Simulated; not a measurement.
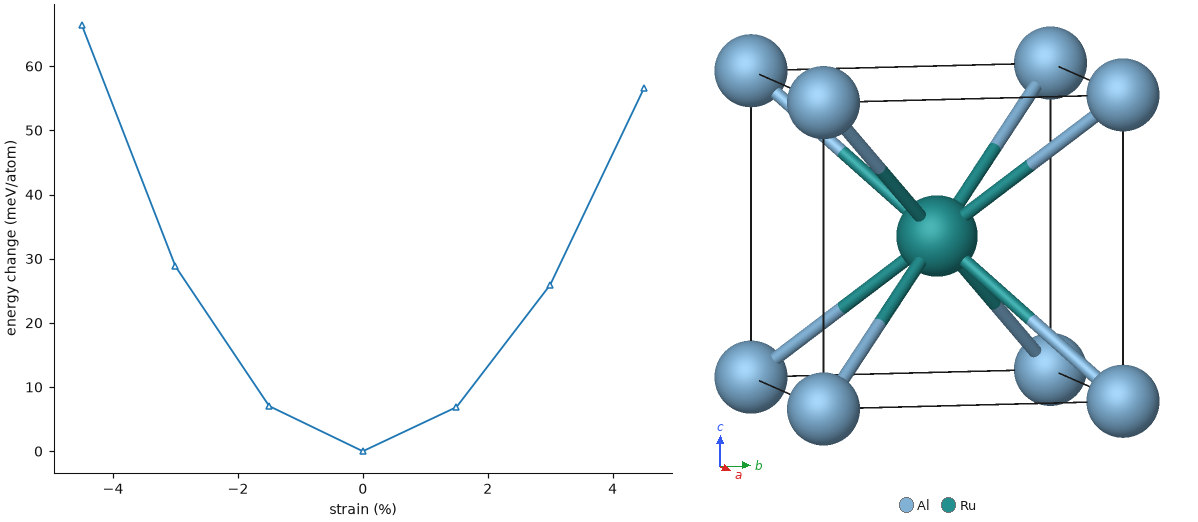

The figure shows the energy change against strain for AlRu, space group Pm-3m (No. 221). The cell is drawn beside the plot.

Starting cell:
```xyz
2
Lattice="2.9825 0.0000 0.0000 0.0000 2.9825 0.0000 0.0000 0.0000 2.9825" Properties=species:S:1:pos:R:3 pbc="T T T"
Al    0.0000    0.0000    0.0000
Ru    1.4912    1.4912    1.4912
```

Computed with an electronic-structure code: energy, stress and cell of a relaxed crystal along a series of strains, atoms and what the cell freedom names relaxed within the symmetry; stress is positive in compression; plane waves with PAW datasets, Γ-centred k mesh; energies extrapolated to zero smearing. Level: r2SCAN, no spin polarisation.

wave cutoff 500 eV; k mesh 18×18×18; occupations Gaussian; smearing width 0.1 eV; strain kind biaxial in the ab plane; cell freedom length and tilt of c free.

From this curve and the settings, what does the calculation give for the volume change, c/a and stress xx at the same points?

The volume change rises from −4.56 % at strain −4.5 % to 5.37 % at 4.5 %. The c/a falls from 1.0958 at strain −4.5 % to 0.9234 at 4.5 %. The stress xx falls from 18.57 GPa at strain −4.5 % to −14.45 GPa at 4.5 %, and changes sign near 0.0 %.

```json
{"strain (%)": "-4.5", "volume change (%)": "-4.56", "c/a": "1.0958", "stress xx (GPa)": "18.57"}
{"strain (%)": "-3.0", "volume change (%)": "-3.15", "c/a": "1.0612", "stress xx (GPa)": "11.91"}
{"strain (%)": "-1.5", "volume change (%)": "-1.64", "c/a": "1.0292", "stress xx (GPa)": "5.72"}
{"strain (%)": "0.0", "volume change (%)": "0.00", "c/a": "1.0000", "stress xx (GPa)": "-0.09"}
{"strain (%)": "1.5", "volume change (%)": "1.66", "c/a": "0.9722", "stress xx (GPa)": "-5.24"}
{"strain (%)": "3.0", "volume change (%)": "3.44", "c/a": "0.9466", "stress xx (GPa)": "-9.97"}
{"strain (%)": "4.5", "volume change (%)": "5.37", "c/a": "0.9234", "stress xx (GPa)": "-14.45"}
```

Wall-clock times with 2 atoms in the input: r2SCAN single point, 10 s; r2SCAN cell relaxation (6 runs), 1.8 to 2.2 min each. They ran on one thread of Arm Neoverse V1. Launch command: `dft run input.yaml --threads 1 --pin off --max-ram 2560MiB --backend cpu --events-out ev --progress --plain --runs-dir out`. This isn't a like-for-like benchmark. The hosts were shared, and the program was a development build.
